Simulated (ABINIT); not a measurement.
# Run report: SnSe, G0W0 calculation (part 3 of 3)

SnSe (Fm-3m, 2 atoms in the cell); Kohn-Sham DFT of a periodic cell, LDA, PseudoDojo NC SR LDA v0.4.1 standard, G0W0, no spin polarisation (ABINIT 10.8.3); cutoff 1088.46 eV, 4×4×4 k-mesh, fixed occupations. The structure derives from an entry of the Crystallography Open Database.

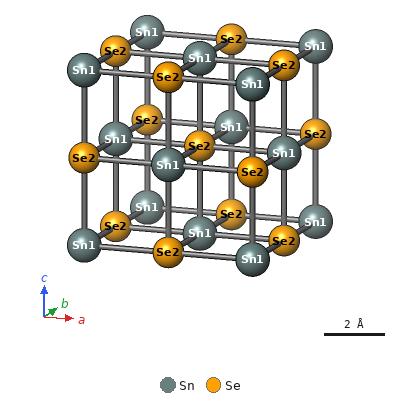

The structure (ball-and-stick view of the cell 4 times as large as that of the calculation, set on its symmetry axes, seen slightly off an axis; atoms are numbered from 1 in the order of the input).

## Output, continued
```
 cartesian coordinates (angstrom) at end:
    1      0.00000000000000     0.00000000000000     0.00000000000000
    2      3.01000000002685     3.01000000002685     3.01000000002685
 length scales=  8.044153712372  8.044153712372  8.044153712372 bohr
              =  4.256782822700  4.256782822700  4.256782822700 angstroms
 Eigenvalues (hartree) for nkpt=   8  k points:
 kpt#   1, nband=186, wtk=  0.01563, kpt=  0.0000  0.0000  0.0000 (reduced coord)
  -1.59111   -1.59111   -1.59105   -1.59105   -1.59105   -0.61989   -0.61989   -0.61979
  -0.61979   -0.61979   -0.34227   -0.02311    0.08945    0.08945    0.08945    0.32486
   0.32486    0.32486    0.38656    0.38656    0.38656    0.47215    0.47237    0.47237
   0.50448    0.94039    0.94039    0.94039    0.99713    0.99713    0.99713    1.01251
   1.01251    1.01251    1.07702    1.07702    1.20887    1.30225    1.30225    1.30225
   1.33404    1.33404    1.41985    1.41985    1.41985    1.43947    1.45208    1.45208
   1.45208    1.46563    1.46563    1.46563    1.51955    1.51955    1.51955    1.54908
   1.64171    1.64171    1.64171    1.67042    1.67042    1.67042    1.67079    1.67079
   1.69384    1.69384    1.69384    1.71485    1.91173    2.11250    2.11250    2.11250
   2.20275    2.20275    2.38046    2.38293    2.38293    2.38293    2.41708    2.50476
   2.53078    2.53078    2.53078    2.56121    2.56121    2.56121    2.57841    2.57841
   2.62703    2.62703    2.62703    2.69474    2.69474    2.69474    2.69672    2.69672
   2.69672    2.74365    2.74365    2.74365    2.77024    2.77024    2.77024    2.82115
   2.82115    2.82115    2.82243    2.82243    2.82282    2.82282    2.89039    2.89039
   2.89729    2.89729    2.89729    2.93082    2.93082    2.93082    2.93704    2.96737
   3.01510    3.01510    3.01510    3.04393    3.27411    3.35025    3.35025    3.35025
   3.37333    3.37333    3.37333    3.43711    3.43711    3.44884    3.44884    3.44884
   3.45574    3.45574    3.45574    3.47164    3.47164    3.47164    3.50795    3.50795
   3.51948    3.51948    3.51948    3.64730    3.64730    3.64730    3.70594    3.72864
   3.75512    3.75512    3.75512    3.79140    3.79140    3.79140    3.85979    3.85979
   3.86408    3.86408    3.86408    3.88486    3.88486    3.88486    4.00588    4.00588
   4.00588    4.06909    4.06909    4.07382    4.07382    4.07382    4.08203    4.08737
   4.08737    4.08737    4.09225    4.35918    4.35918    4.35918    4.50430    4.50571
   4.50588    4.58558
 prteigrs : prtvol=0 or 1, do not print more k-points.

================================================================================
== DATASET  3 ==================================================================

--- !DatasetInfo
iteration_state: {dtset: 3, }
dimensions: {natom: 2, nkpt: 8, mband: 170, nsppol: 1, nspinor: 1, nspden: 1, mpw: 2120, }
cutoff_energies: {ecut:  24.0, pawecutdg:  -1.0, }
electrons: {nelect:   3.00000000E+01, charge:   0.00000000E+00, occopt:   1.00000000E+00, tsmear:   1.00000000E-02, }
meta: {optdriver: 3, gwcalctyp: 0, }
...

 mkfilename : getwfk/=0, take file _WFK from output of DATASET   2.

 Exchange-correlation functional for the present dataset will be:
  LDA: Perdew-Wang 92 LSD fit to Ceperley-Alder data - ixc=7
  J.P.Perdew and Y.Wang, PRB 45, 13244 (1992)

 SCREENING: Calculation of the susceptibility and dielectric matrices

 Based on a program developped by R.W. Godby, V. Olevano, G. Onida, and L. Reining.
 Incorporated in ABINIT by V. Olevano, G.-M. Rignanese, and M. Torrent.

 Real(R)+Recip(G) space primitive vectors, cartesian coordinates (Bohr,Bohr^-1):
 R(1)=  0.0000000  5.6880756  5.6880756  G(1)= -0.0879032  0.0879032  0.0879032
 R(2)=  5.6880756  0.0000000  5.6880756  G(2)=  0.0879032 -0.0879032  0.0879032
 R(3)=  5.6880756  5.6880756  0.0000000  G(3)=  0.0879032  0.0879032 -0.0879032
 Unit cell volume ucvol=  3.6806632E+02 bohr^3
 Angles (23,13,12)=  6.00000000E+01  6.00000000E+01  6.00000000E+01 degrees

--- Pseudopotential description ------------------------------------------------
- pspini: atom type   1  psp file is ./Sn.upf
  50.00000  14.00000  180309                  znucl, zion, pspdat
12 -1012 2 -1 1608                            pspcod,pspxc,lmax,lloc,mmax
     nproj     2     2     2

- pspini: atom type   2  psp file is ./Se.upf
  34.00000  16.00000  180309                  znucl, zion, pspdat
12 -1012 2 -1 1198                            pspcod,pspxc,lmax,lloc,mmax
     nproj     2     2     2

--------------------------------------------------------------------------------

 ==== K-mesh for the wavefunctions ====
 Number of points in the irreducible wedge :     8
 Reduced coordinates and weights :

     1)     0.00000000E+00  0.00000000E+00  0.00000000E+00       0.01563
     2)     2.50000000E-01  0.00000000E+00  0.00000000E+00       0.12500
     3)     5.00000000E-01  0.00000000E+00  0.00000000E+00       0.06250
     4)     2.50000000E-01  2.50000000E-01  0.00000000E+00       0.09375
     5)     5.00000000E-01  2.50000000E-01  0.00000000E+00       0.37500
     6)    -2.50000000E-01  2.50000000E-01  0.00000000E+00       0.18750
     7)     5.00000000E-01  5.00000000E-01  0.00000000E+00       0.04688
     8)    -2.50000000E-01  5.00000000E-01  2.50000000E-01       0.09375

 Together with 48 symmetry operations and time-reversal symmetry
 yields    64 points in the full Brillouin Zone.

 ==== Q-mesh for the screening function ====
 Number of points in the irreducible wedge :     8
 Reduced coordinates and weights :

     1)     0.00000000E+00  0.00000000E+00  0.00000000E+00       0.01563
     2)     2.50000000E-01  0.00000000E+00  0.00000000E+00       0.12500
     3)     5.00000000E-01  0.00000000E+00  0.00000000E+00       0.06250
     4)     2.50000000E-01  2.50000000E-01  0.00000000E+00       0.09375
     5)     5.00000000E-01  2.50000000E-01  0.00000000E+00       0.37500
     6)    -2.50000000E-01  2.50000000E-01  0.00000000E+00       0.18750
     7)     5.00000000E-01  5.00000000E-01  0.00000000E+00       0.04688
     8)    -2.50000000E-01  5.00000000E-01  2.50000000E-01       0.09375

 Together with 48 symmetry operations and time-reversal symmetry
 yields    64 points in the full Brillouin Zone.

 setmesh: FFT mesh size selected  =    27x   27x   27
          total number of points  =        19683

 vcoul_init : cutoff-mode = AUXILIARY_FUNCTION
 q-points for optical limit:   1
     1)      0.000010    0.000020    0.000030

 Number of electrons calculated from density =   29.9709; Expected =   30.0000
 average of density, n =  0.081428
 r_s =    1.4312
 omega_plasma =   27.5260 [eV]

 calculating chi0 at frequencies [eV] :
  1    0.000000E+00    0.000000E+00
  2    0.000000E+00    2.752596E+01

--------------------------------------------------------------------------------
  q-point number  1        q = ( 0.000000, 0.000000, 0.000000) [r.l.u.]
--------------------------------------------------------------------------------
 For q-point:  0.000010 0.000020 0.000030
  dielectric constant =  27.4326
  dielectric constant without local fields =  29.5341

  Average fulfillment of the sum rule on Im[epsilon] for q-point    1 :     90.25  [%]
--------------------------------------------------------------------------------
  q-point number  2        q = ( 0.250000, 0.000000, 0.000000) [r.l.u.]
--------------------------------------------------------------------------------
  Average fulfillment of the sum rule on Im[epsilon] for q-point    2 :    111.22  [%]

--------------------------------------------------------------------------------
  q-point number  3        q = ( 0.500000, 0.000000, 0.000000) [r.l.u.]
--------------------------------------------------------------------------------
  Average fulfillment of the sum rule on Im[epsilon] for q-point    3 :    102.32  [%]

--------------------------------------------------------------------------------
  q-point number  4        q = ( 0.250000, 0.250000, 0.000000) [r.l.u.]
--------------------------------------------------------------------------------
  Average fulfillment of the sum rule on Im[epsilon] for q-point    4 :    108.57  [%]

--------------------------------------------------------------------------------
  q-point number  5        q = ( 0.500000, 0.250000, 0.000000) [r.l.u.]
--------------------------------------------------------------------------------
  Average fulfillment of the sum rule on Im[epsilon] for q-point    5 :    101.35  [%]

--------------------------------------------------------------------------------
  q-point number  6        q = (-0.250000, 0.250000, 0.000000) [r.l.u.]
--------------------------------------------------------------------------------
  Average fulfillment of the sum rule on Im[epsilon] for q-point    6 :    103.19  [%]

--------------------------------------------------------------------------------
  q-point number  7        q = ( 0.500000, 0.500000, 0.000000) [r.l.u.]
--------------------------------------------------------------------------------
  Average fulfillment of the sum rule on Im[epsilon] for q-point    7 :    100.10  [%]

--------------------------------------------------------------------------------
  q-point number  8        q = (-0.250000, 0.500000, 0.250000) [r.l.u.]
--------------------------------------------------------------------------------
  Average fulfillment of the sum rule on Im[epsilon] for q-point    8 :    100.07  [%]

================================================================================
== DATASET  4 ==================================================================

--- !DatasetInfo
iteration_state: {dtset: 4, }
dimensions: {natom: 2, nkpt: 8, mband: 170, nsppol: 1, nspinor: 1, nspden: 1, mpw: 4520, }
cutoff_energies: {ecut:  40.0, pawecutdg:  -1.0, }
electrons: {nelect:   3.00000000E+01, charge:   0.00000000E+00, occopt:   1.00000000E+00, tsmear:   1.00000000E-02, }
meta: {optdriver: 4, gwcalctyp: 0, }
...

 mkfilename : getwfk/=0, take file _WFK from output of DATASET   2.

 mkfilename : getden/=0, take file _DEN from output of DATASET   1.

 mkfilename : getscr/=0, take file _SCR from output of DATASET   3.

 Exchange-correlation functional for the present dataset will be:
  LDA: Perdew-Wang 92 LSD fit to Ceperley-Alder data - ixc=7
  J.P.Perdew and Y.Wang, PRB 45, 13244 (1992)

 SIGMA: Calculation of the GW corrections

 Based on a program developped by R.W. Godby, V. Olevano, G. Onida, and L. Reining.
 Incorporated in ABINIT by V. Olevano, G.-M. Rignanese, and M. Torrent.

 Real(R)+Recip(G) space primitive vectors, cartesian coordinates (Bohr,Bohr^-1):
 R(1)=  0.0000000  5.6880756  5.6880756  G(1)= -0.0879032  0.0879032  0.0879032
 R(2)=  5.6880756  0.0000000  5.6880756  G(2)=  0.0879032 -0.0879032  0.0879032
 R(3)=  5.6880756  5.6880756  0.0000000  G(3)=  0.0879032  0.0879032 -0.0879032
 Unit cell volume ucvol=  3.6806632E+02 bohr^3
 Angles (23,13,12)=  6.00000000E+01  6.00000000E+01  6.00000000E+01 degrees

--- Pseudopotential description ------------------------------------------------
- pspini: atom type   1  psp file is ./Sn.upf
  50.00000  14.00000  180309                  znucl, zion, pspdat
12 -1012 2 -1 1608                            pspcod,pspxc,lmax,lloc,mmax
     nproj     2     2     2

- pspini: atom type   2  psp file is ./Se.upf
  34.00000  16.00000  180309                  znucl, zion, pspdat
12 -1012 2 -1 1198                            pspcod,pspxc,lmax,lloc,mmax
     nproj     2     2     2

--------------------------------------------------------------------------------

 ==== K-mesh for the wavefunctions ====
 Number of points in the irreducible wedge :     8
 Reduced coordinates and weights :

     1)     0.00000000E+00  0.00000000E+00  0.00000000E+00       0.01563
     2)     2.50000000E-01  0.00000000E+00  0.00000000E+00       0.12500
     3)     5.00000000E-01  0.00000000E+00  0.00000000E+00       0.06250
     4)     2.50000000E-01  2.50000000E-01  0.00000000E+00       0.09375
     5)     5.00000000E-01  2.50000000E-01  0.00000000E+00       0.37500
     6)    -2.50000000E-01  2.50000000E-01  0.00000000E+00       0.18750
     7)     5.00000000E-01  5.00000000E-01  0.00000000E+00       0.04688
     8)    -2.50000000E-01  5.00000000E-01  2.50000000E-01       0.09375

 Together with 48 symmetry operations and time-reversal symmetry
 yields    64 points in the full Brillouin Zone.

 ==== Q-mesh for screening function ====
 Number of points in the irreducible wedge :     8
 Reduced coordinates and weights :

     1)     0.00000000E+00  0.00000000E+00  0.00000000E+00       0.01563
     2)     2.50000000E-01  0.00000000E+00  0.00000000E+00       0.12500
     3)     5.00000000E-01  0.00000000E+00  0.00000000E+00       0.06250
     4)     2.50000000E-01  2.50000000E-01  0.00000000E+00       0.09375
     5)     5.00000000E-01  2.50000000E-01  0.00000000E+00       0.37500
     6)    -2.50000000E-01  2.50000000E-01  0.00000000E+00       0.18750
     7)     5.00000000E-01  5.00000000E-01  0.00000000E+00       0.04688
     8)    -2.50000000E-01  5.00000000E-01  2.50000000E-01       0.09375

 Together with 48 symmetry operations and time-reversal symmetry
 yields    64 points in the full Brillouin Zone.

 vcoul_init : cutoff-mode = AUXILIARY_FUNCTION
 q-points for optical limit:   1
     1)      0.000010    0.000020    0.000030
 setmesh: FFT mesh size selected  =    45x   45x   45
          total number of points  =        91125

 Number of electrons calculated from density =   30.0000; Expected =   30.0000
 average of density, n =  0.081507
 r_s =    1.4308
 omega_plasma =   27.5393 [eV]

 === KS Band Gaps ===
  >>>> For spin  1
   Minimum direct gap =   0.5800 [eV], located at k-point      :   0.5000  0.0000  0.0000
   Fundamental gap    =   0.5800 [eV], Top of valence bands at :   0.5000  0.0000  0.0000
                                       Bottom of conduction at :   0.5000  0.0000  0.0000
 SIGMA fundamental parameters:
 PLASMON POLE MODEL  2
 number of plane-waves for SigmaX                 4477
 number of plane-waves for SigmaC and W            259
 number of plane-waves for wavefunctions          4477
 number of bands                                   170
 number of independent spin polarizations            1
 number of spinorial components                      1
 number of k-points in IBZ                           8
 number of q-points in IBZ                           8
 number of symmetry operations                      48
 number of k-points in BZ                           64
 number of q-points in BZ                           64
 number of frequencies for dSigma/dE                 9
 frequency step for dSigma/dE [eV]                0.25
 number of omega for Sigma on real axis              0
 max omega for Sigma on real axis  [eV]           0.00
 zcut for avoiding poles [eV]                     0.10

 EPSILON^-1 parameters (SCR file):
 dimension of the eps^-1 matrix on file            259
 dimension of the eps^-1 matrix used               259
 number of plane-waves for wavefunctions          2085
 number of bands                                   170
 number of q-points in IBZ                           8
 number of frequencies                               2
 number of real frequencies                          1
 number of imag frequencies                          1

 matrix elements of self-energy operator (all in [eV])

 Perturbative Calculation

--- !SelfEnergy_ee
iteration_state: {dtset: 4, }
kpoint     : [   0.500,    0.000,    0.000, ]
spin       : 1
KS_gap     :    0.580
QP_gap     :    0.471
Delta_QP_KS:   -0.109
data: !SigmaeeData |
     Band     E0 <VxcDFT>   SigX SigC(E0)      Z dSigC/dE  Sig(E)    E-E0       E
       15   4.524 -10.620 -10.278  -1.138   0.849  -0.178 -11.295  -0.676   3.848
       16   5.104 -13.949 -12.319  -2.563   0.841  -0.189 -14.734  -0.785   4.319
...

== END DATASET(S) ==============================================================
================================================================================

 -outvars: echo values of variables after computation  --------
            acell      8.0441537124E+00  8.0441537124E+00  8.0441537124E+00 Bohr
           etotal1    -1.9979285872E+02
           etotal3     0.0000000000E+00
           etotal4     0.0000000000E+00
            fcart1    -0.0000000000E+00 -0.0000000000E+00 -0.0000000000E+00
                      -0.0000000000E+00 -0.0000000000E+00 -0.0000000000E+00
            fcart3     0.0000000000E+00  0.0000000000E+00  0.0000000000E+00
                       0.0000000000E+00  0.0000000000E+00  0.0000000000E+00
            fcart4     0.0000000000E+00  0.0000000000E+00  0.0000000000E+00
                       0.0000000000E+00  0.0000000000E+00  0.0000000000E+00
            rprim      0.0000000000E+00  7.0710678120E-01  7.0710678120E-01
                       7.0710678120E-01  0.0000000000E+00  7.0710678120E-01
                       7.0710678120E-01  7.0710678120E-01  0.0000000000E+00
           strten1     1.6228403426E-04  1.6228403426E-04  1.6228403426E-04
                       0.0000000000E+00  0.0000000000E+00  0.0000000000E+00
           strten3     0.0000000000E+00  0.0000000000E+00  0.0000000000E+00
                       0.0000000000E+00  0.0000000000E+00  0.0000000000E+00
           strten4     0.0000000000E+00  0.0000000000E+00  0.0000000000E+00
                       0.0000000000E+00  0.0000000000E+00  0.0000000000E+00
           xangst      0.0000000000E+00  0.0000000000E+00  0.0000000000E+00
                       3.0100000000E+00  3.0100000000E+00  3.0100000000E+00
             xred      0.0000000000E+00  0.0000000000E+00  0.0000000000E+00
                       5.0000000000E-01  5.0000000000E-01  5.0000000000E-01
 Calculation completed.
```

This output came from the following input.

## Input file
```
# Datasets
ndtset 4

# Pseudopotentials
pp_dirpath "./"
pseudos "Sn.upf, Se.upf"

# Structure
acell 4.2567828227 4.2567828227 4.2567828227 Angstrom
rprim
     0.0000000000     0.7071067812     0.7071067812
     0.7071067812     0.0000000000     0.7071067812
     0.7071067812     0.7071067812     0.0000000000
ntypat 2
znucl 50 34
natom 2
typat 1 2
xred
            0.0            0.0            0.0
            1/2            1/2            1/2

# Plane-wave basis
ecut 1088.455450 eV

# k points
kptopt 1
ngkpt 4 4 4
nshiftk 1
shiftk 0.0 0.0 0.0
istwfk *1

# Exchange and correlation
ixc 7

# Bands and occupations
occopt 1

# SCF cycle
nstep 80
diemac 6.0

# Output
iomode 3
prteig 0
prtebands 0

# Dataset 1: ground state
nband1 15
tolvrs1 1.0e-12
prtden1 1
prtwf1 0

# Dataset 2: empty bands at fixed density
iscf2 -2
getden2 1
nband2 186
nbdbuf2 16
tolwfr2 1.0e-12
nstep2 120
prtden2 0

# Dataset 3: screening
optdriver3 3
getwfk3 2
nband3 170
ecuteps3 6.0
ecutwfn3 24.0
inclvkb3 2
ppmodel3 2
nfreqim3 0

# Dataset 4: self-energy
optdriver4 4
getwfk4 2
nband4 170
ecuteps4 6.0
ecutsigx4 40.0
ecutwfn4 40.0
symsigma4 1
getscr4 3
getden4 1
ppmodel4 2
gw_qprange4 0
```

Launch command:
```bash
mpirun --bind-to none -np 4 abinit run.abi > log 2>&1
```

## Summary

```csv
quantity,value
outcome,converged
space group (tolerance 0.01 Å),Fm-3m (225)
electrons treated,30
quasiparticle gap,0.47 eV
gap on the k-point mesh,0.58 eV
hardware,"4 threads of AMD EPYC (Zen 3), 32 GiB of memory available, shared host"
wall time,1.9 min (CPU time 7.5 min)
peak memory,1.4 GiB
```

Further notes kept with the run: Slow version without MPI-IO support. Processors send data to master. Points of doubt noted for this run: k mesh coarse for many body.
